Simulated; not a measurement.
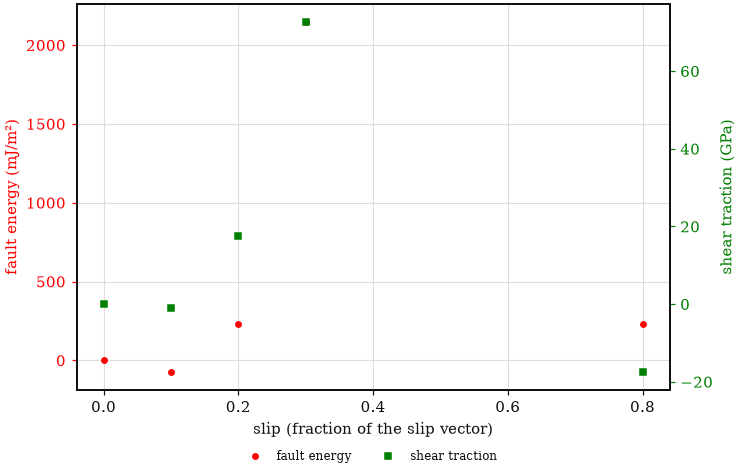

The figure shows the fault energy and shear traction against slip for W₃O, space group Pm-3n (No. 223).

Starting cell:
```yaml
crystal:
  lattice:
    - [0.00000, -4.83135, 0.00000]
    - [0.00000, 0.00000, -4.83135]
    - [9.66270, 0.00000, 0.00000]
  atoms:
    - { symbol: W, position: [0.25000, 0.00000, 0.18750] }
    - { symbol: W, position: [0.25000, 0.00000, 0.68750] }
    - { symbol: W, position: [0.50000, 0.25000, 0.43750] }
    - { symbol: W, position: [0.50000, 0.25000, 0.93750] }
    - { symbol: W, position: [0.00000, 0.50000, 0.06250] }
    - { symbol: W, position: [0.00000, 0.50000, 0.56250] }
    - { symbol: W, position: [0.75000, 0.00000, 0.18750] }
    - { symbol: W, position: [0.75000, 0.00000, 0.68750] }
    - { symbol: W, position: [0.50000, 0.75000, 0.43750] }
    - { symbol: W, position: [0.50000, 0.75000, 0.93750] }
    - { symbol: W, position: [0.00000, 0.50000, 0.31250] }
    - { symbol: W, position: [0.00000, 0.50000, 0.81250] }
    - { symbol: O, position: [0.50000, 0.50000, 0.18750] }
    - { symbol: O, position: [0.50000, 0.50000, 0.68750] }
    - { symbol: O, position: [0.00000, 0.00000, 0.43750] }
    - { symbol: O, position: [0.00000, 0.00000, 0.93750] }
```

Method: rigid slide of a crystal across a plane by tilting cell vector c, one fault a cell, unrelaxed, by plane-wave density functional theory with PAW datasets, free energies less that of the undisturbed cell; scalar-relativistic. Level: PBEsol, no spin polarisation.

wave cutoff 420 eV; k mesh 8×8×4; occupations Gaussian; smearing width 0.15 eV; k shift (0, 0, 0) (mesh steps); start relaxed; height of the cut 0 (fraction of cell vector c); slip vector (0, 1) (multiples of cell vectors a and b).

The points at slip 0.8 follow from computed ones by symmetry.

Question: How high is the barrier to slip, and is there a metastable fault?

Answer: The highest fault energy among the points, a lower bound to the barrier to rigid slip along this vector, is 2150 mJ/m² at slip 0.3; at slip 0.1 the energy lies below that of the undisturbed crystal (−75 mJ/m²), which is therefore not the lowest state along this slip.

Question: What does the shear traction do across the range?

Answer: It goes from 0.00 GPa at slip 0.0 to −17.53 GPa at 0.8, not monotonically, with a high of 72.74 GPa at 0.3.

Keep in mind: atoms far too close at some points of the scan; no spin polarisation, a magnetic state may lie lower.

Timing: 4 of the runs behind this (PBEsol single point; inputs of 16 atoms) needed 31 s to 1.9 min of wall time each, on 2 threads of AMD EPYC 7R43 (Zen 3). Launch command: `dft run input.yaml --threads 2 --pin off --max-ram 5120MiB --backend cpu --events-out ev --progress --plain --runs-dir out`. The hosts were shared with other jobs. The program was a development build.
